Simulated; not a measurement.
**InSe: straining the crystal, a shear that moves c along a**

A series on InSe: a shear that moves c along a, -1.5 to +1.5 %; the cell is held and the atoms relax. Wanted: energy, stress and any gap along the series.

Computed with an electronic-structure code (DFT PBEsol, scalar-relativistic, plane waves, PAW, unless a step's input says otherwise).

3 further runs of the same task are left out: 3 set aside as unsound or not needed.

### 1 The structure to begin with

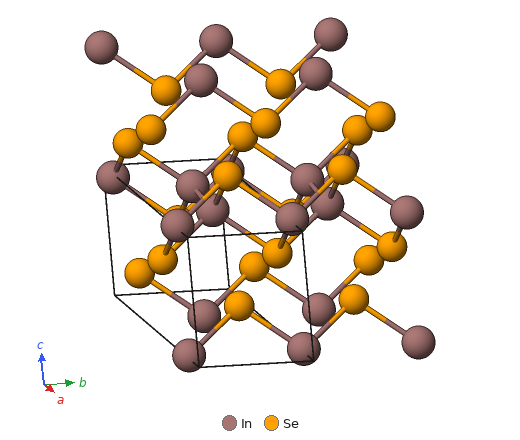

The starting structure, seen slightly off an axis (indium brown, selenium orange). 1×2×2 cells are drawn. Atoms on the faces are drawn again on the opposite ones.

Coordinates:

```
CELL_PARAMETERS angstrom
11.74986 0.00000 0.00000
0.00000 4.11055 0.00000
-1.60897 0.00000 4.27064
ATOMIC_POSITIONS crystal
In 0.38580 0.50000 0.02905
In 0.11420 0.00000 0.97095
In 0.88580 0.00000 0.02905
In 0.61420 0.50000 0.97095
Se 0.15472 0.50000 0.63749
Se 0.34528 0.00000 0.36251
Se 0.65472 0.00000 0.63749
Se 0.84528 0.50000 0.36251
```

### 2 Zero strain

input.yaml

```yaml
crystal:
  lattice:
    - [11.7498577405, 0.0, 0.0]
    - [0.0, 4.1105484765, 0.0]
    - [-1.6089684184, 0.0, 4.2706420896]
  atoms:
    - { symbol: In, position: [0.3858026588, 0.5, 0.0290539274] }
    - { symbol: In, position: [0.1141973412, 0.0, 0.9709460726] }
    - { symbol: In, position: [0.8858026588, 0.0, 0.0290539274] }
    - { symbol: In, position: [0.6141973412, 0.5, 0.9709460726] }
    - { symbol: Se, position: [0.1547212218, 0.5, 0.6374867842] }
    - { symbol: Se, position: [0.3452787782, 0.0, 0.3625132158] }
    - { symbol: Se, position: [0.6547212218, 0.0, 0.6374867842] }
    - { symbol: Se, position: [0.8452787782, 0.5, 0.3625132158] }
basis:
  ecutwfc: 420
kpoints:
  mp_grid: { grid: [4, 8, 6] }
hamiltonian:
  xc: pbesol
scf:
  occupations: { method: gaussian, width: 0.02 }
output:
  forces: true
  stress: true
  eigenvalues: true
```

Started as:

```bash
> dft run input.yaml --threads 1 --pin off --max-ram 2560MiB --backend cpu --events-out ev --progress --plain --runs-dir out
```

What it wrote, cut to the lines that bear on the results:

```text
Warning: RAYON_NUM_THREADS=1 ignored (pool sized by the plan → 1); use --threads N
[...]
Pseudopotentials: kind: paw
Pseudopotential: In, paw, valence charge 13, recommended cutoff 420 eV (normal), In.paw
Pseudopotential: Se, paw, valence charge 16, recommended cutoff 420 eV (normal), Se.paw
Functional definition: PBEsol
[...]
Crystal: 8 atoms, lattice volume = 206.265 Å³
Basis set: ecut = 420 eV, 4041 PW (Γ), exchange–correlation on 160×60×64 points (8 copies of the dense FFT grid, shifted against one another)
Bands: 70, of which v1, the nominal top of the filled ones, is band 58 counted from 1 (57 counted from 0)
Symmetry: 8 space group operations
Space group: C2/m (ITA 12), of the structure as read, at distance tolerance 5.9e-5 Å
k-points: 70 of 192
[...]
SCF iter   1: F=—  HF=-43802.242416 eV  |F-HF|=—  |Δ(HF+E_count)|=         —  Δρ=3.88e-3  dr2=4.32e-2  ethr=1.77e-3  ⟨swp⟩=6.0  Hψ=19092  notcnv=0  defer=28
[...]
SCF iter   7: F=-43802.226959 eV  HF=-43802.226959 eV  |F-HF|=2.27e-9  |Δ(HF+E_count)|=   5.85e-8  Δρ=2.88e-6  dr2=1.64e-8  ethr=8.62e-11  ⟨swp⟩=8.2  Hψ=19856  notcnv=0
[...]
SCF converged after 7 iterations
Free energy (F): -43802.226959 eV
[...]
E sigma→0 (E₀):  -43802.226959 eV
Fermi energy:    8.906568 eV
[...]
--- Forces (eV/Å), atoms counted from 1 ---
  atom   1  In     0.00044152    -0.00000000    -0.00020258
  atom   2  In    -0.00044152    -0.00000000     0.00020258
  atom   3  In     0.00044152    -0.00000000    -0.00020258
  atom   4  In    -0.00044152    -0.00000000     0.00020258
  atom   5  Se    -0.00002767    -0.00000000    -0.00067254
  atom   6  Se     0.00002767     0.00000000     0.00067254
  atom   7  Se    -0.00002767    -0.00000000    -0.00067254
  atom   8  Se     0.00002767     0.00000000     0.00067254
[...]
--- Stress (GPa, compression-positive) ---
       -0.003295       0.000000       0.000560
        0.000000       0.003103      -0.000000
        0.000561      -0.000000       0.002720
  P = ⅓ Tr σ = 0.0008 GPa (0.008 kbar)
--- Band table (eV; the first three rows and the last of 70) ---
[...]
```

Wall time 56 s (1 thread of Intel Xeon Platinum 8259CL at 2.50GHz (Skylake/Cascade Lake), shared host); peak memory 0.94 GiB.

The crystal is set up in a cell of 8 atoms whose axes suit the strains; its energy is the zero of the series.

### 3 Band edges over the zone

input.yaml, as its differences from that of step 2:

```diff
@@ -18,2 +18,3 @@
   mp_grid: { grid: [4, 8, 6] }
+  band_path: { path: [VBM, CBM], npoints: 2 }
 hamiltonian:
@@ -26 +27,7 @@
   eigenvalues: true
+checkpoint:
+  read: start.run
+  write: ck
+  compress: false
+  write_wavefunctions: false
+  write_every: 100000
```

Started as:

```bash
> dft run input.yaml --threads 1 --pin off --max-ram 2560MiB --backend cpu --events-out ev --progress --plain --runs-dir out
```

What it wrote, cut to the lines that bear on the results:

```text
[...]
SCF converged after 2 iterations
Free energy (F): -43802.226959 eV
[...]
E sigma→0 (E₀):  -43802.226959 eV
Fermi energy:    8.906561 eV
[...]
--- Forces (eV/Å), atoms counted from 1 ---
  atom   1  In     0.00045812     0.00000000    -0.00019860
  atom   2  In    -0.00045812     0.00000000     0.00019860
  atom   3  In     0.00045812     0.00000000    -0.00019860
  atom   4  In    -0.00045812     0.00000000     0.00019860
  atom   5  Se    -0.00002248     0.00000000    -0.00067265
  atom   6  Se     0.00002248     0.00000000     0.00067265
  atom   7  Se    -0.00002248     0.00000000    -0.00067265
  atom   8  Se     0.00002248     0.00000000     0.00067265
[...]
--- Stress (GPa, compression-positive) ---
       -0.003280       0.000000       0.000564
        0.000000       0.003113      -0.000000
        0.000565      -0.000000       0.002723
  P = ⅓ Tr σ = 0.0009 GPa (0.009 kbar)
--- Band table (eV; the first three rows and the last of 70) ---
[...]
```

Run time: 3.2 min. Hardware: 1 thread of Intel Xeon Platinum 8259CL at 2.50GHz (Skylake/Cascade Lake), shared host; peak memory 0.93 GiB.

start.run is the saved state of the run that this one goes on from.

bands.tsv puts the valence top at k = (0.469, 0.000, 0.349) and the conduction bottom at (0.219, 0.000, 0.021) (fractions of the reciprocal vectors), 0.668 eV apart.

### 4 At -1.5 %

input.yaml, as its differences from that of step 3:

```diff
@@ -4,3 +4,3 @@
     - [0.0, 4.1105484765, 0.0]
-    - [-1.6089684184, 0.0, 4.2706420896]
+    - [-1.6730280497, 0.0, 4.2706420896]
   atoms:
@@ -18,3 +18,2 @@
   mp_grid: { grid: [4, 8, 6] }
-  band_path: { path: [VBM, CBM], npoints: 2 }
 hamiltonian:
@@ -27,7 +26,5 @@
   eigenvalues: true
-checkpoint:
-  read: start.run
-  write: ck
-  compress: false
-  write_wavefunctions: false
-  write_every: 100000
+relax:
+  adjacent_minimum: "off"
+  f_tol: 0.008
+  max_steps: 40
```

Started as:

```bash
> dft run input.yaml --threads 1 --pin off --max-ram 2560MiB --backend cpu --events-out ev --progress --plain --runs-dir out
```

What it wrote, cut to the lines that bear on the results:

```text
Warning: output.stress: scf.convergence.dr2_threshold = 6.4e-8 eV (the default of a walk held to its f_tol) is looser than the 8e-10 eV advised for a printed stress (1e-10 eV for each atom of the cell: 8). What an SCF threshold leaves in a stress goes as its square root, and in the free [...]
Warning: RAYON_NUM_THREADS=1 ignored (pool sized by the plan → 1); use --threads N
[...]
Pseudopotentials: kind: paw
Pseudopotential: In, paw, valence charge 13, recommended cutoff 420 eV (normal), In.paw
Pseudopotential: Se, paw, valence charge 16, recommended cutoff 420 eV (normal), Se.paw
Functional definition: PBEsol
[...]
Crystal: 8 atoms, lattice volume = 206.265 Å³
Basis set: ecut = 420 eV, 4027 PW (Γ), exchange–correlation on 160×60×64 points (8 copies of the dense FFT grid, shifted against one another)
Bands: 70, of which v1, the nominal top of the filled ones, is band 58 counted from 1 (57 counted from 0)
Symmetry: 8 space group operations
Space group: C2/m (ITA 12), of the structure as read, at distance tolerance 5.9e-5 Å
k-points: 70 of 192
[...]
--- Stress (GPa, compression-positive) ---
        0.016580       0.000000       0.386065
        0.000000      -0.177818      -0.000000
        0.386065      -0.000000       0.112625
  P = ⅓ Tr σ = -0.0162 GPa (-0.162 kbar)
--- Band table (eV; the first three rows and the last of 70) ---
[...]
--- Relaxed structure (5 steps of the walk, 4 accepted, 0 SCFs on fresh bases) ---
  F+E_penalty+E_count = -43802.22322924 eV   max|allowed force component| = 2.248e-3 eV/Å
  atoms:
    - { symbol: In, position: [0.38635121726359856, 0.49999999999999994, 0.031535850739415616] }
    - { symbol: In, position: [0.11364878273640136, -3.4554350644588156e-34, 0.9684641492605846] }
    - { symbol: In, position: [0.8863512172635984, 4.7439023766299e-34, 0.031535850739415616] }
    - { symbol: In, position: [0.6136487827364012, 0.49999999999999994, 0.9684641492605846] }
    - { symbol: Se, position: [0.15399865957681133, 0.49999999999999994, 0.6366450773657859] }
    - { symbol: Se, position: [0.34600134042318864, 2.1669677522877316e-34, 0.36335492263421415] }
    - { symbol: Se, position: [0.6539986595768114, -3.4554350644588156e-34, 0.6366450773657859] }
    - { symbol: Se, position: [0.8460013404231885, 0.49999999999999994, 0.36335492263421415] }
```

Run time: 3.7 min. Hardware: 1 thread of Intel Xeon Platinum 8259CL at 2.50GHz (Skylake/Cascade Lake), shared host; peak memory 0.96 GiB.

Step by step:

| step | energy from step 1 (eV/cell) | largest force component (eV/Å) |
| --- | --- | --- |
| 1 | 0.0000 | 0.0895 |
| 2 | 0.0010 | 0.1035 |
| 3 | -0.0029 | 0.0113 |
| 4 | -0.0029 | 0.0151 |
| 5 | -0.0030 | 0.0022 |

Step 1 is the start. Step 2 was tried and not accepted.

The cell is held at each strain. Atoms start from the nearest strain of the same sign that is done.

### 5 Seeking the band edges at -1.5 %

input.yaml

```yaml
crystal:
  lattice:
    - [11.7498577405, 0.0, 0.0]
    - [0.0, 4.1105484765, 0.0]
    - [-1.6730280497, 0.0, 4.2706420896]
  atoms:
    - { symbol: In, position: [0.3863512173, 0.5, 0.0315358507] }
    - { symbol: In, position: [0.1136487827, 0.0, 0.9684641493] }
    - { symbol: In, position: [0.8863512173, 0.0, 0.0315358507] }
    - { symbol: In, position: [0.6136487827, 0.5, 0.9684641493] }
    - { symbol: Se, position: [0.1539986596, 0.5, 0.6366450774] }
    - { symbol: Se, position: [0.3460013404, 0.0, 0.3633549226] }
    - { symbol: Se, position: [0.6539986596, 0.0, 0.6366450774] }
    - { symbol: Se, position: [0.8460013404, 0.5, 0.3633549226] }
basis:
  ecutwfc: 420
kpoints:
  mp_grid: { grid: [4, 8, 6] }
  band_path: { path: [VBM, CBM], npoints: 2 }
hamiltonian:
  xc: pbesol
scf:
  occupations: { method: gaussian, width: 0.02 }
output:
  forces: true
  stress: true
  eigenvalues: true
checkpoint:
  read: start.run
  write: ck
  compress: false
  write_wavefunctions: false
  write_every: 100000
```

Started as:

```bash
> dft run input.yaml --threads 1 --pin off --max-ram 2560MiB --backend cpu --events-out ev --progress --plain --runs-dir out
```

What it wrote, cut to the lines that bear on the results:

```text
[...]
SCF converged after 2 iterations
Free energy (F): -43802.223229 eV
[...]
E sigma→0 (E₀):  -43802.223229 eV
Fermi energy:    8.895340 eV
[...]
--- Forces (eV/Å), atoms counted from 1 ---
  atom   1  In    -0.00224845    -0.00000000     0.00038131
  atom   2  In     0.00224845     0.00000000    -0.00038131
  atom   3  In    -0.00224845    -0.00000000     0.00038131
  atom   4  In     0.00224845     0.00000000    -0.00038131
  atom   5  Se    -0.00005402    -0.00000000     0.00104958
  atom   6  Se     0.00005402     0.00000000    -0.00104958
  atom   7  Se    -0.00005402    -0.00000000     0.00104958
  atom   8  Se     0.00005402     0.00000000    -0.00104958
[...]
--- Stress (GPa, compression-positive) ---
        0.016582       0.000000       0.386065
        0.000000      -0.177819      -0.000000
        0.386065      -0.000000       0.112622
  P = ⅓ Tr σ = -0.0162 GPa (-0.162 kbar)
--- Band table (eV; the first three rows and the last of 70) ---
[...]
```

Wall time 2.8 min (1 thread of Intel Xeon Platinum 8259CL at 2.50GHz (Skylake/Cascade Lake), shared host); peak memory 0.94 GiB.

bands.tsv puts the valence top at k = (0.466, 0.000, 0.354) and the conduction bottom at (0.227, 0.000, 0.023) (fractions of the reciprocal vectors), 0.696 eV apart.

### 6 The cell strained by +1.5 %

input.yaml

```yaml
crystal:
  lattice:
    - [11.7498577405, 0.0, 0.0]
    - [0.0, 4.1105484765, 0.0]
    - [-1.544908787, 0.0, 4.2706420896]
  atoms:
    - { symbol: In, position: [0.3858026588, 0.5, 0.0290539274] }
    - { symbol: In, position: [0.1141973412, 0.0, 0.9709460726] }
    - { symbol: In, position: [0.8858026588, 0.0, 0.0290539274] }
    - { symbol: In, position: [0.6141973412, 0.5, 0.9709460726] }
    - { symbol: Se, position: [0.1547212218, 0.5, 0.6374867842] }
    - { symbol: Se, position: [0.3452787782, 0.0, 0.3625132158] }
    - { symbol: Se, position: [0.6547212218, 0.0, 0.6374867842] }
    - { symbol: Se, position: [0.8452787782, 0.5, 0.3625132158] }
basis:
  ecutwfc: 420
kpoints:
  mp_grid: { grid: [4, 8, 6] }
hamiltonian:
  xc: pbesol
scf:
  occupations: { method: gaussian, width: 0.02 }
output:
  forces: true
  stress: true
  eigenvalues: true
relax:
  adjacent_minimum: "off"
  f_tol: 0.008
  max_steps: 40
```

Started as:

```bash
> dft run input.yaml --threads 1 --pin off --max-ram 2560MiB --backend cpu --events-out ev --progress --plain --runs-dir out
```

What it wrote, cut to the lines that bear on the results:

```text
Warning: output.stress: scf.convergence.dr2_threshold = 6.4e-8 eV (the default of a walk held to its f_tol) is looser than the 8e-10 eV advised for a printed stress (1e-10 eV for each atom of the cell: 8). What an SCF threshold leaves in a stress goes as its square root, and in the free [...]
Warning: RAYON_NUM_THREADS=1 ignored (pool sized by the plan → 1); use --threads N
[...]
Pseudopotentials: kind: paw
Pseudopotential: In, paw, valence charge 13, recommended cutoff 420 eV (normal), In.paw
Pseudopotential: Se, paw, valence charge 16, recommended cutoff 420 eV (normal), Se.paw
Functional definition: PBEsol
[...]
Crystal: 8 atoms, lattice volume = 206.265 Å³
Basis set: ecut = 420 eV, 4025 PW (Γ), exchange–correlation on 160×60×64 points (8 copies of the dense FFT grid, shifted against one another)
Bands: 70, of which v1, the nominal top of the filled ones, is band 58 counted from 1 (57 counted from 0)
Symmetry: 8 space group operations
Space group: C2/m (ITA 12), of the structure as read, at distance tolerance 5.9e-5 Å
k-points: 70 of 192
[...]
  atom   7  Se    -0.00035374     0.00000000    -0.00369390
  atom   8  Se     0.00035374     0.00000000     0.00369390
[...]
--- Stress (GPa, compression-positive) ---
       -0.006357       0.000000      -0.383567
        0.000000       0.195884       0.000000
       -0.383567       0.000000      -0.066490
  P = ⅓ Tr σ = 0.0410 GPa (0.410 kbar)
--- Band table (eV; the first three rows and the last of 70) ---
[...]
--- Relaxed structure (4 steps of the walk, 3 accepted, 0 SCFs on fresh bases) ---
  F+E_penalty+E_count = -43802.22328050 eV   max|allowed force component| = 4.331e-3 eV/Å
  atoms:
    - { symbol: In, position: [0.3854440807279764, 0.49999999999999994, 0.02730643236260265] }
    - { symbol: In, position: [0.11455591927202362, 0.0, 0.9726935676373974] }
    - { symbol: In, position: [0.8854440807279761, 0.0, 0.02730643236260265] }
    - { symbol: In, position: [0.6145559192720236, 0.49999999999999994, 0.9726935676373974] }
    - { symbol: Se, position: [0.15562972485727172, 0.49999999999999994, 0.6384298668225259] }
    - { symbol: Se, position: [0.3443702751427282, 0.0, 0.3615701331774743] }
    - { symbol: Se, position: [0.6556297248572718, 0.0, 0.6384298668225259] }
    - { symbol: Se, position: [0.8443702751427281, 0.49999999999999994, 0.3615701331774743] }
```

Wall time 2.8 min (1 thread of Intel Xeon Platinum 8259CL at 2.50GHz (Skylake/Cascade Lake), shared host); peak memory 0.95 GiB.

The steps of the relaxation:

```
step  energy from step 1 (eV/cell)  largest force component (eV/Å)
   1                        0.0000                          0.0858
   2                        0.0017                          0.1111
   3                       -0.0028                          0.0088
   4                       -0.0028                          0.0043
```

Step 1 is the start. Step 2 was tried and not accepted.

### 7 Band edges over the zone at +1.5 %

input.yaml

```yaml
crystal:
  lattice:
    - [11.7498577405, 0.0, 0.0]
    - [0.0, 4.1105484765, 0.0]
    - [-1.544908787, 0.0, 4.2706420896]
  atoms:
    - { symbol: In, position: [0.3854440807, 0.5, 0.0273064324] }
    - { symbol: In, position: [0.1145559193, 0.0, 0.9726935676] }
    - { symbol: In, position: [0.8854440807, 0.0, 0.0273064324] }
    - { symbol: In, position: [0.6145559193, 0.5, 0.9726935676] }
    - { symbol: Se, position: [0.1556297249, 0.5, 0.6384298668] }
    - { symbol: Se, position: [0.3443702751, 0.0, 0.3615701332] }
    - { symbol: Se, position: [0.6556297249, 0.0, 0.6384298668] }
    - { symbol: Se, position: [0.8443702751, 0.5, 0.3615701332] }
basis:
  ecutwfc: 420
kpoints:
  mp_grid: { grid: [4, 8, 6] }
  band_path: { path: [VBM, CBM], npoints: 2 }
hamiltonian:
  xc: pbesol
scf:
  occupations: { method: gaussian, width: 0.02 }
output:
  forces: true
  stress: true
  eigenvalues: true
checkpoint:
  read: start.run
  write: ck
  compress: false
  write_wavefunctions: false
  write_every: 100000
```

Started as:

```bash
> dft run input.yaml --threads 1 --pin off --max-ram 2560MiB --backend cpu --events-out ev --progress --plain --runs-dir out
```

What it wrote, cut to the lines that bear on the results:

```text
[...]
SCF converged after 2 iterations
Free energy (F): -43802.223280 eV
[...]
E sigma→0 (E₀):  -43802.223280 eV
Fermi energy:    8.922606 eV
[...]
--- Forces (eV/Å), atoms counted from 1 ---
  atom   1  In    -0.00420635    -0.00000000    -0.00432970
  atom   2  In     0.00420635    -0.00000000     0.00432970
  atom   3  In    -0.00420635    -0.00000000    -0.00432970
  atom   4  In     0.00420635    -0.00000000     0.00432970
  atom   5  Se    -0.00035312     0.00000000    -0.00369513
  atom   6  Se     0.00035312    -0.00000000     0.00369513
  atom   7  Se    -0.00035312     0.00000000    -0.00369513
  atom   8  Se     0.00035312    -0.00000000     0.00369513
[...]
--- Stress (GPa, compression-positive) ---
       -0.006352       0.000000      -0.383566
        0.000000       0.195889       0.000000
       -0.383566       0.000000      -0.066485
  P = ⅓ Tr σ = 0.0410 GPa (0.410 kbar)
--- Band table (eV; the first three rows and the last of 70) ---
[...]
```

Wall time 2.5 min (1 thread of Intel Xeon Platinum 8259CL at 2.50GHz (Skylake/Cascade Lake), shared host); peak memory 0.93 GiB.

Valence top (0.469, 0.000, 0.344), conduction bottom (0.208, 0.000, 0.018) in fractional k; the gap is 0.650 eV.

### 8 The series

Lengths are those of the vectors of the cell that was run; stresses in GPa:

| strain (%) | ΔE (meV/atom) | a (Å) | b (Å) | c (Å) | σxx | σyy | σzz | σyz | σxz | σxy | gap (eV) |
| --- | --- | --- | --- | --- | --- | --- | --- | --- | --- | --- | --- |
| -1.5 | 0.5 | 11.750 | 4.111 | 4.587 | 0.02 | -0.18 | 0.11 | 0.00 | 0.39 | 0.00 | 0.70 |
| +0.0 | 0.0 | 11.750 | 4.111 | 4.564 | 0.00 | 0.00 | 0.00 | 0.00 | 0.00 | 0.00 | 0.67 |
| +1.5 | 0.5 | 11.750 | 4.111 | 4.541 | -0.01 | 0.20 | -0.07 | 0.00 | -0.38 | 0.00 | 0.65 |

ΔE is over the unstrained cell. Stress in GPa, positive in compression, on the Cartesian axes of the input. Gaps are Kohn-Sham gaps over the whole zone.

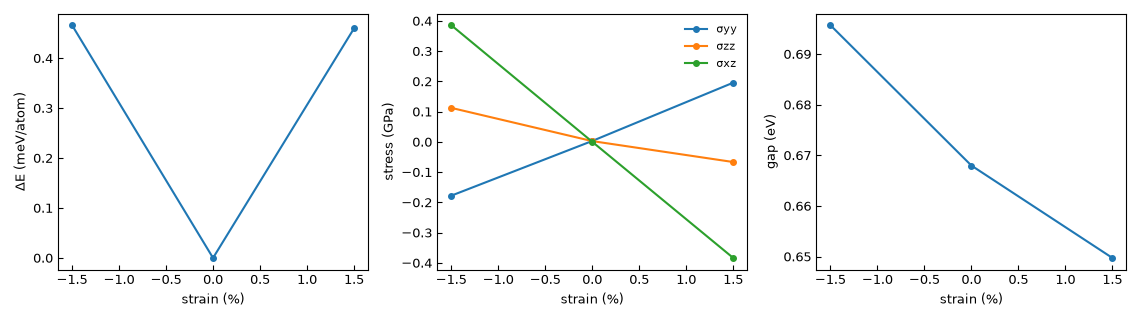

Energy, stress and gap against strain; the lines only join the points.

### 9 Results

| quantity | value |
| --- | --- |
| largest energy cost | 0.5 meV/atom at -1.5 % |
| (1/V) d²E/dε², innermost pair | 26 GPa |
| gap shift, negative and positive side | -18, -12 meV per % |

In words: The pair at ±1.5 % gives a curvature of 26 GPa, a rough value of the shear constant of this plane and direction; so few points cannot test it. The gap runs from 0.70 eV at -1.5 % through 0.67 to 0.65 eV at +1.5 %.

Spin-orbit coupling is left out, though the cell holds In; it can move the gap.
